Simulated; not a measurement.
Nudged elastic band of NiSi32 (part 3 of 3)

The same run, continued: NiSi32 (defect cell, 33 atoms in the cell); DFT PBE, scalar-relativistic, plane waves, PAW, no spin polarisation; cutoff 420 eV, 2×2×2 k-mesh, Gaussian smearing of 0.02 eV. The structure derives from an entry of the Crystallography Open Database.

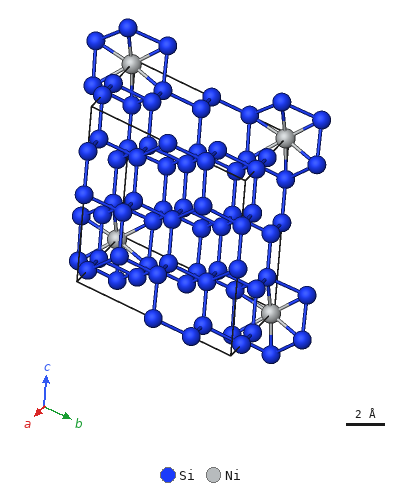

The starting structure (ball-and-stick view of the cell of the calculation, seen slightly off an axis; bonded neighbours outside the cell are drawn too).

The last band as extended XYZ, continued:
```
33
Lattice="-5.4697 5.4697 -5.4697 5.4697 5.4697 5.4697 5.4697 -5.4697 -5.4697" Properties=species:S:1:pos:R:3:forces:R:3 image=1 energy=-26184.92847
Si    6.8364    1.3725   -1.3725   -0.0033   0.0024  -0.0024
Si    4.0707   -4.0760   -4.0323    0.0037  -0.0081   0.0111
Si    4.1011    4.0972   -1.3577    0.0055  -0.0012   0.0095
Si    1.3659    1.3602   -6.8264    0.0011   0.0021   0.0086
Si    1.3524   -1.3529   -4.0953   -0.0025  -0.0067   0.0032
Si    4.1011    1.3577   -4.0972    0.0055  -0.0095   0.0012
Si    4.1133   -1.3717   -1.3650    0.0042  -0.0012   0.0060
Si    1.3659    6.8264   -1.3602    0.0011  -0.0086  -0.0021
Si   -1.3770    1.3745   -4.0980    0.0021  -0.0052  -0.0013
Si    1.3711    4.1130   -4.1130   -0.0023  -0.0035   0.0035
Si    4.0707    4.0323    4.0760    0.0037  -0.0110   0.0081
Si    1.4279    1.3850   -1.3850    0.0132   0.0074  -0.0074
Si    4.1133    1.3650    1.3717    0.0042  -0.0060   0.0012
Si   -4.1256    4.1254   -4.1254   -0.0058  -0.0045   0.0045
Si   -1.3770    4.0980   -1.3745    0.0021   0.0013   0.0052
Si    1.3525    4.0953    1.3529   -0.0025  -0.0032   0.0067
Si    5.4721   -0.0027   -2.7342   -0.0008  -0.0041   0.0051
Si    8.2021    0.0090   -0.0090   -0.0147  -0.0010   0.0010
Si    2.7453    2.7581   -2.7581    0.0130   0.0022  -0.0022
Si   -0.0113    0.0045   -8.1873    0.0051  -0.0019   0.0160
Si    5.4721    2.7342    0.0027   -0.0008  -0.0051   0.0041
Si    2.7359   -0.0043   -5.4670   -0.0013  -0.0047   0.0033
Si    2.7005   -2.7056   -2.7123    0.0065  -0.0045   0.0013
Si    0.0011    5.4651   -2.7312   -0.0014  -0.0038   0.0030
Si    2.7359    5.4669    0.0043   -0.0013  -0.0033   0.0048
Si    0.0011    2.7311   -5.4651   -0.0014  -0.0030   0.0038
Si    2.7005    2.7123    2.7056    0.0065  -0.0013   0.0045
Si   -0.0167    0.0080   -2.7305    0.0059   0.0022  -0.0087
Si    2.7574    0.0043   -0.0043    0.0005  -0.0029   0.0029
Si   -0.0113    8.1873   -0.0045    0.0051  -0.0160   0.0019
Si   -2.7528    2.7472   -2.7472    0.0013   0.0008  -0.0009
Si   -0.0167    2.7305   -0.0080    0.0059   0.0087  -0.0022
Ni   -0.3391    0.3197   -0.3197   -0.0582   0.0933  -0.0933
33
Lattice="-5.4697 5.4697 -5.4697 5.4697 5.4697 5.4697 5.4697 -5.4697 -5.4697" Properties=species:S:1:pos:R:3:forces:R:3 image=2 energy=-26184.88294
Si    6.8403    1.3671   -1.3671   -0.0010   0.0047  -0.0047
Si    4.0610   -4.0665   -4.0406   -0.0067  -0.0055   0.0268
Si    4.0975    4.0962   -1.3661    0.0072  -0.0010   0.0138
Si    1.3604    1.3557   -6.8319    0.0009   0.0036   0.0106
Si    1.3511   -1.3502   -4.0970   -0.0077  -0.0059   0.0051
Si    4.0975    1.3661   -4.0962    0.0072  -0.0138   0.0010
Si    4.1104   -1.3711   -1.3668    0.0052  -0.0010   0.0095
Si    1.3604    6.8319   -1.3557    0.0009  -0.0106  -0.0036
Si   -1.3758    1.3732   -4.0924    0.0037  -0.0092   0.0036
Si    1.3707    4.1120   -4.1120   -0.0042  -0.0037   0.0037
Si    4.0610    4.0406    4.0665   -0.0067  -0.0268   0.0055
Si    1.4030    1.3752   -1.3752    0.0274   0.0209  -0.0209
Si    4.1104    1.3668    1.3711    0.0052  -0.0096   0.0010
Si   -4.1188    4.1221   -4.1221   -0.0140  -0.0038   0.0038
Si   -1.3758    4.0924   -1.3732    0.0037  -0.0036   0.0092
Si    1.3511    4.0970    1.3502   -0.0077  -0.0051   0.0059
Si    5.4713   -0.0005   -2.7359   -0.0013  -0.0047   0.0069
Si    8.2141    0.0045   -0.0045   -0.0305  -0.0018   0.0018
Si    2.7326    2.7492   -2.7492    0.0170   0.0051  -0.0051
Si   -0.0186    0.0065   -8.2020    0.0041   0.0018   0.0260
Si    5.4713    2.7359    0.0005   -0.0013  -0.0070   0.0047
Si    2.7371   -0.0031   -5.4682   -0.0029  -0.0067   0.0040
Si    2.6947   -2.7043   -2.7092    0.0054  -0.0023   0.0009
Si    0.0002    5.4653   -2.7304   -0.0025  -0.0063   0.0061
Si    2.7371    5.4682    0.0031   -0.0029  -0.0040   0.0067
Si    0.0002    2.7304   -5.4653   -0.0025  -0.0061   0.0064
Si    2.6947    2.7092    2.7043    0.0054  -0.0009   0.0023
Si   -0.0196    0.0012   -2.7172    0.0080   0.0002  -0.0023
Si    2.7540    0.0041   -0.0041   -0.0026   0.0002  -0.0002
Si   -0.0186    8.2020   -0.0065    0.0041  -0.0260  -0.0018
Si   -2.7538    2.7427   -2.7427   -0.0016   0.0057  -0.0057
Si   -0.0196    2.7172   -0.0012    0.0080   0.0023  -0.0002
Ni   -0.2425    0.1646   -0.1646   -0.0172   0.1211  -0.1211
33
Lattice="-5.4697 5.4697 -5.4697 5.4697 5.4697 5.4697 5.4697 -5.4697 -5.4697" Properties=species:S:1:pos:R:3:forces:R:3 image=3 energy=-26184.85869
Si    6.8370    1.3638   -1.3638    0.0029  -0.0033   0.0033
Si    4.0568   -4.0577   -4.0577    0.0113  -0.0093  -0.0093
Si    4.0954    4.0996   -1.3718   -0.0031   0.0005  -0.0037
Si    1.3533    1.3561   -6.8372    0.0031  -0.0011  -0.0017
Si    1.3533   -1.3561   -4.1022    0.0031   0.0011   0.0017
Si    4.0954    1.3718   -4.0996   -0.0031   0.0037  -0.0005
Si    4.1042   -1.3667   -1.3667   -0.0039   0.0005   0.0005
Si    1.3533    6.8372   -1.3561    0.0031   0.0017   0.0011
Si   -1.3743    1.3701   -4.0979   -0.0031  -0.0005   0.0037
Si    1.3673    4.1059   -4.1059    0.0029   0.0033  -0.0033
Si    4.0568    4.0577    4.0577    0.0113   0.0093   0.0093
Si    1.3753    1.3689   -1.3689   -0.0309  -0.0138   0.0138
Si    4.1042    1.3667    1.3667   -0.0039  -0.0005  -0.0005
Si   -4.0943    4.1008   -4.1008   -0.0309   0.0138  -0.0138
Si   -1.3743    4.0979   -1.3701   -0.0031  -0.0037   0.0005
Si    1.3533    4.1022    1.3561    0.0031  -0.0017  -0.0011
Si    5.4666    0.0021   -2.7366    0.0007   0.0015  -0.0008
Si    8.2099    0.0000    0.0000    0.0213   0.0000   0.0000
Si    2.7279    2.7404   -2.7404    0.0061   0.0006  -0.0006
Si   -0.0186    0.0046   -8.2137   -0.0009  -0.0007  -0.0241
Si    5.4666    2.7366   -0.0021    0.0007   0.0008  -0.0015
Si    2.7327    0.0000   -5.4697   -0.0013   0.0000   0.0000
Si    2.6955   -2.7077   -2.7077    0.0038  -0.0007  -0.0007
Si   -0.0031    5.4675   -2.7331    0.0007  -0.0015   0.0008
Si    2.7327    5.4697    0.0000   -0.0013   0.0000   0.0000
Si   -0.0031    2.7331   -5.4675    0.0007  -0.0008   0.0015
Si    2.6955    2.7077    2.7077    0.0038   0.0007   0.0007
Si   -0.0186   -0.0046   -2.7256   -0.0009   0.0007   0.0241
Si    2.7417    0.0000    0.0000   -0.0097   0.0000   0.0000
Si   -0.0186    8.2137   -0.0046   -0.0009   0.0241   0.0007
Si   -2.7418    2.7293   -2.7293    0.0061  -0.0006   0.0006
Si   -0.0186    2.7256    0.0046   -0.0009  -0.0241  -0.0007
Ni   -0.1708    0.0000    0.0000    0.0133   0.0000   0.0000
33
Lattice="-5.4697 5.4697 -5.4697 5.4697 5.4697 5.4697 5.4697 -5.4697 -5.4697" Properties=species:S:1:pos:R:3:forces:R:3 image=4 energy=-26184.88294
Si    6.8403    1.3576   -1.3576   -0.0042   0.0037  -0.0037
Si    4.0610   -4.0406   -4.0665   -0.0067   0.0268  -0.0055
Si    4.0938    4.0965   -1.3773    0.0037   0.0092  -0.0036
Si    1.3511    1.3502   -6.8423   -0.0077   0.0059  -0.0051
Si    1.3604   -1.3557   -4.1074    0.0009  -0.0036  -0.0106
Si    4.0939    1.3773   -4.0965    0.0037   0.0036  -0.0092
Si    4.1104   -1.3668   -1.3711    0.0052   0.0096  -0.0010
Si    1.3511    6.8423   -1.3502   -0.0077   0.0051  -0.0059
Si   -1.3722    1.3735   -4.1036    0.0072   0.0010  -0.0138
Si    1.3706    4.1026   -4.1026   -0.0010  -0.0047   0.0047
Si    4.0610    4.0665    4.0406   -0.0067   0.0055  -0.0268
Si    1.3509    1.3476   -1.3476   -0.0140   0.0038  -0.0038
Si    4.1104    1.3711    1.3668    0.0052   0.0010  -0.0095
Si   -4.0667    4.0945   -4.0945    0.0274  -0.0209   0.0209
Si   -1.3722    4.1036   -1.3735    0.0072   0.0138  -0.0010
Si    1.3604    4.1074    1.3557    0.0009   0.0106   0.0036
Si    5.4699    0.0044   -2.7392   -0.0025   0.0063  -0.0061
Si    8.2141   -0.0045    0.0045   -0.0305   0.0018  -0.0018
Si    2.7159    2.7270   -2.7270   -0.0016  -0.0057   0.0057
Si   -0.0196   -0.0012   -8.2221    0.0080  -0.0002   0.0023
Si    5.4699    2.7392   -0.0044   -0.0025   0.0061  -0.0064
Si    2.7371    0.0031   -5.4711   -0.0029   0.0067  -0.0040
Si    2.6947   -2.7092   -2.7043    0.0054   0.0009  -0.0023
Si    0.0016    5.4702   -2.7338   -0.0013   0.0047  -0.0069
Si    2.7371    5.4711   -0.0031   -0.0029   0.0040  -0.0067
Si    0.0016    2.7338   -5.4702   -0.0013   0.0070  -0.0047
Si    2.6947    2.7043    2.7092    0.0054   0.0023  -0.0009
Si   -0.0186   -0.0065   -2.7374    0.0041  -0.0018  -0.0260
Si    2.7540   -0.0041    0.0041   -0.0026  -0.0002   0.0002
Si   -0.0196    8.2221    0.0012    0.0080  -0.0023   0.0002
Si   -2.7370    2.7205   -2.7205    0.0170  -0.0051   0.0051
Si   -0.0186    2.7374    0.0065    0.0041   0.0260   0.0018
Ni   -0.2425   -0.1646    0.1646   -0.0172  -0.1211   0.1211
33
Lattice="-5.4697 5.4697 -5.4697 5.4697 5.4697 5.4697 5.4697 -5.4697 -5.4697" Properties=species:S:1:pos:R:3:forces:R:3 image=5 energy=-26184.92847
Si    6.8408    1.3567   -1.3567   -0.0023   0.0035  -0.0035
Si    4.0707   -4.0323   -4.0760    0.0037   0.0110  -0.0081
Si    4.0927    4.0951   -1.3716    0.0021   0.0052   0.0013
Si    1.3524    1.3529   -6.8441   -0.0025   0.0067  -0.0032
Si    1.3659   -1.3602   -4.1130    0.0011  -0.0021  -0.0086
Si    4.0927    1.3716   -4.0951    0.0021  -0.0013  -0.0052
Si    4.1133   -1.3650   -1.3717    0.0042   0.0060  -0.0012
Si    1.3525    6.8441   -1.3529   -0.0025   0.0032  -0.0067
Si   -1.3686    1.3725   -4.1120    0.0055   0.0012  -0.0095
Si    1.3668    4.0972   -4.0972   -0.0033  -0.0024   0.0024
Si    4.0707    4.0760    4.0323    0.0037   0.0081  -0.0111
Si    1.3441    1.3443   -1.3443   -0.0058   0.0045  -0.0045
Si    4.1133    1.3717    1.3650    0.0042   0.0012  -0.0060
Si   -4.0418    4.0846   -4.0846    0.0132  -0.0074   0.0074
Si   -1.3686    4.1120   -1.3725    0.0055   0.0095  -0.0012
Si    1.3659    4.1130    1.3602    0.0011   0.0086   0.0021
Si    5.4707    0.0046   -2.7385   -0.0014   0.0038  -0.0030
Si    8.2021   -0.0090    0.0090   -0.0147   0.0010  -0.0010
Si    2.7169    2.7225   -2.7225    0.0013  -0.0008   0.0009
Si   -0.0167   -0.0080   -8.2089    0.0059  -0.0022   0.0087
Si    5.4707    2.7385   -0.0046   -0.0014   0.0030  -0.0038
Si    2.7359    0.0043   -5.4724   -0.0013   0.0047  -0.0033
Si    2.7005   -2.7123   -2.7056    0.0065   0.0013  -0.0045
Si    0.0024    5.4724   -2.7355   -0.0008   0.0041  -0.0051
Si    2.7359    5.4724   -0.0043   -0.0013   0.0033  -0.0048
Si    0.0024    2.7355   -5.4724   -0.0008   0.0051  -0.0041
Si    2.7005    2.7056    2.7123    0.0065   0.0045  -0.0013
Si   -0.0113   -0.0045   -2.7521    0.0051   0.0019  -0.0160
Si    2.7574   -0.0043    0.0043    0.0005   0.0029  -0.0029
Si   -0.0167    8.2089    0.0080    0.0059  -0.0087   0.0022
Si   -2.7244    2.7116   -2.7116    0.0130  -0.0022   0.0022
Si   -0.0113    2.7521    0.0045    0.0051   0.0160  -0.0019
Ni   -0.3391   -0.3197    0.3197   -0.0582  -0.0933   0.0933
33
Lattice="-5.4697 5.4697 -5.4697 5.4697 5.4697 5.4697 5.4697 -5.4697 -5.4697" Properties=species:S:1:pos:R:3:forces:R:3 image=6 energy=-26184.94669
Si    6.8412    1.3624   -1.3623   -0.0001  -0.0006   0.0006
Si    4.0825   -4.0332   -4.0824    0.0000   0.0008  -0.0004
Si    4.0938    4.0937   -1.3584   -0.0003  -0.0003  -0.0004
Si    1.3624    1.3624   -6.8412   -0.0004  -0.0005   0.0005
Si    1.3687   -1.3647   -4.1147    0.0002  -0.0003  -0.0001
Si    4.0938    1.3584   -4.0937   -0.0002   0.0004   0.0002
Si    4.1147   -1.3647   -1.3687    0.0001  -0.0004  -0.0001
Si    1.3624    6.8412   -1.3624   -0.0004  -0.0005   0.0005
Si   -1.3647    1.3687   -4.1147   -0.0002   0.0001  -0.0001
Si    1.3583    4.0938   -4.0938    0.0007  -0.0003   0.0003
Si    4.0825    4.0824    4.0331   -0.0001   0.0006  -0.0005
Si    1.3524    1.3525   -1.3524   -0.0015  -0.0015   0.0016
Si    4.1147    1.3687    1.3647    0.0001   0.0000   0.0003
Si   -4.0331    4.0824   -4.0825    0.0005   0.0005  -0.0002
Si   -1.3647    4.1148   -1.3687   -0.0003   0.0000  -0.0002
Si    1.3687    4.1148    1.3647    0.0002   0.0000   0.0003
Si    5.4722    0.0012   -2.7346    0.0003   0.0004  -0.0001
Si    8.1805   -0.0095    0.0094    0.0003   0.0005  -0.0005
Si    2.7269    2.7269   -2.7269    0.0019   0.0021  -0.0019
Si   -0.0094   -0.0094   -8.1804    0.0006   0.0000  -0.0004
Si    5.4722    2.7346   -0.0011    0.0003   0.0002  -0.0005
Si    2.7346    0.0012   -5.4722   -0.0001   0.0002  -0.0002
Si    2.7116   -2.7153   -2.7115    0.0003  -0.0006  -0.0005
Si    0.0012    5.4722   -2.7346    0.0003   0.0001  -0.0001
Si    2.7346    5.4722   -0.0012    0.0000   0.0002  -0.0002
Si    0.0011    2.7346   -5.4722    0.0003   0.0001  -0.0002
Si    2.7115    2.7116    2.7153    0.0002   0.0004   0.0006
Si   -0.0007   -0.0007   -2.7572   -0.0005  -0.0004   0.0024
Si    2.7572   -0.0006    0.0006   -0.0025  -0.0008   0.0008
Si   -0.0094    8.1804    0.0094    0.0005   0.0002   0.0001
Si   -2.7152    2.7115   -2.7115   -0.0011   0.0004  -0.0004
Si   -0.0007    2.7572    0.0007   -0.0003  -0.0025   0.0003
Ni   -0.4627   -0.4629    0.4628    0.0012   0.0018  -0.0016
```

A run of the PBE path search behind this (33 atoms in its input) took 3.2 min (wall time) on 4 threads of Intel Xeon 6975P-C (Granite Rapids), with a peak memory of 3.1 GiB. The command was `dft run input.yaml --threads 4 --pin off --max-ram 10240MiB --backend cpu --events-out ev --progress --plain --runs-dir out`. The host was shared, so the time is rough. The program was a development build.
